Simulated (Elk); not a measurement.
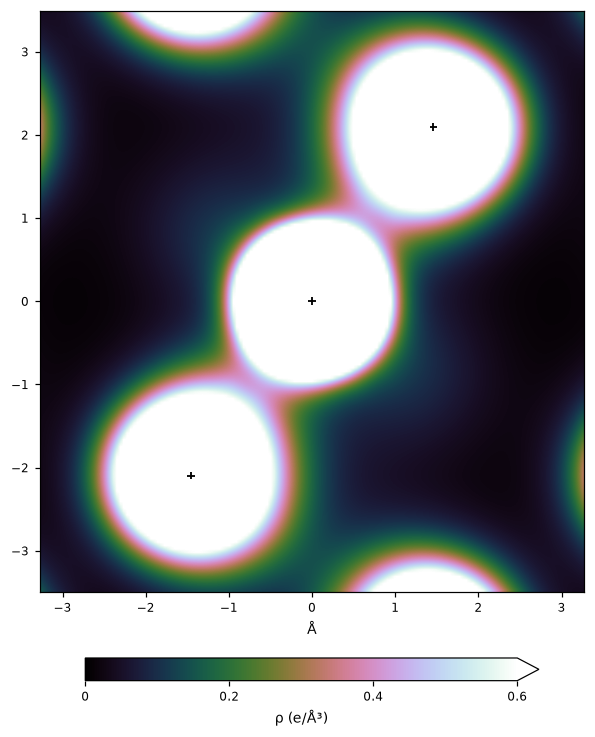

The total electron density on a plane through atoms (crosses mark nuclei in the plane).

Method: DFT, PBE, all-electron APW+lo, Dirac cores, scalar-relativistic bands in Elk 11.2.3 (patched build).

Candidates:
A. ZrS$_{2}$, a = 3.63 Å, b = 3.63 Å, c = 5.85 Å, α = 90.00°, β = 90.00°, γ = 120.00°. Space group P-3m1.
B. MoSe$_{2}$, a = 3.29 Å, b = 3.29 Å, c = 19.39 Å, α = 90.00°, β = 90.00°, γ = 120.00°. Space group R3m; computed without spin polarisation.

Which candidate gave the map?

Answer. Candidate A: ZrS$_{2}$ on the (110) plane of the conventional cell, which holds Zr and S. Zr–S (2.55 Å): the density is about 0.43 e/Å³ at the midpoint.

Of two timed runs behind this, the shorter took 2.6 min of wall time and the longer 16 min, on one thread of Intel Xeon Platinum 8259CL (Skylake/Cascade Lake) or Intel Xeon Platinum 8375C (Ice Lake). Shared hosts.
